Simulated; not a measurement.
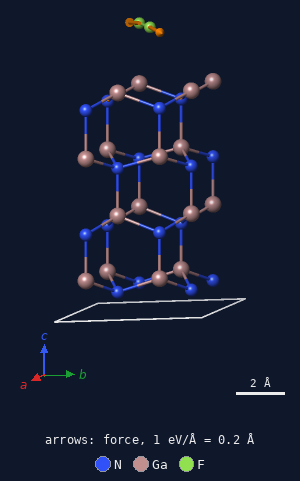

Starting geometry of a slab of composition Ga$_{8}$N$_{8}$F (cut from the P6_3mc phase) with the computed forces as orange arrows. Style: ball-and-stick. Shown: the cell of the calculation, outlined in the plane, without the vacuum (origin shifted), slightly off an axis.

Case: 1 F2 a cell, flat, over a top Ga site. The slab is the (0 0 1) face of GaN with F2 on it. 16 atoms are held fixed.

The calculation used an electronic-structure code, DFT PBE+D3(BJ), scalar-relativistic, plane waves, PAW. Settings: plane-wave cutoff 420 eV; k-point mesh 3 × 3 × 1; occupations gaussian; smearing width 0.05 eV; no spin polarisation; dipole correction; atoms relaxed in a fixed cell; force threshold 0.04 eV/Å; at most 100 steps.

Question: What follows when this structure is relaxed?

Answer: It isn't relaxed: the largest force vector, on F atoms, is 8.27 eV/Å. The final displacements follow the starting forces only in part (cosine between the two patterns 0.50). The energy falls by 8.583 eV per cell of the calculation in 17 geometry steps. The largest force component left free by the constraints goes from 6.7 to 0.032 eV/Å. The largest move is that of an F atom, 2.14 Å at 71° to the normal (−c side). By element the largest moves are F 2.14 Å, Ga 0.25 Å, N 0.05 Å. The lattice vectors keep their values. Among the contacts that change: F–F 1.415 → 3.192 Å, F–Ga 3.259 → 1.777 Å, F–Ga 2.570 → 1.776 Å, Ga–N 2.063 → 2.125 Å. New near contacts form, among them: F–Ga (2.57 → 1.78 Å), F–Ga (3.26 → 1.78 Å). Near contacts open, among them: F–F (1.42 → 3.19 Å). Among the angles between lasting bonds that change: Ga–N–Ga 107.5° → 98.6°, Ga–N–Ga 107.5° → 100.6°, N–Ga–N 111.4° → 118.2°. The run took 18 min on 4 threads of Arm Neoverse V1, on a shared host, peak memory 3.4 GiB.

Limits of the set-up: the periodic images lie only 6.4 Å apart, so the values are limited by the cell's size.
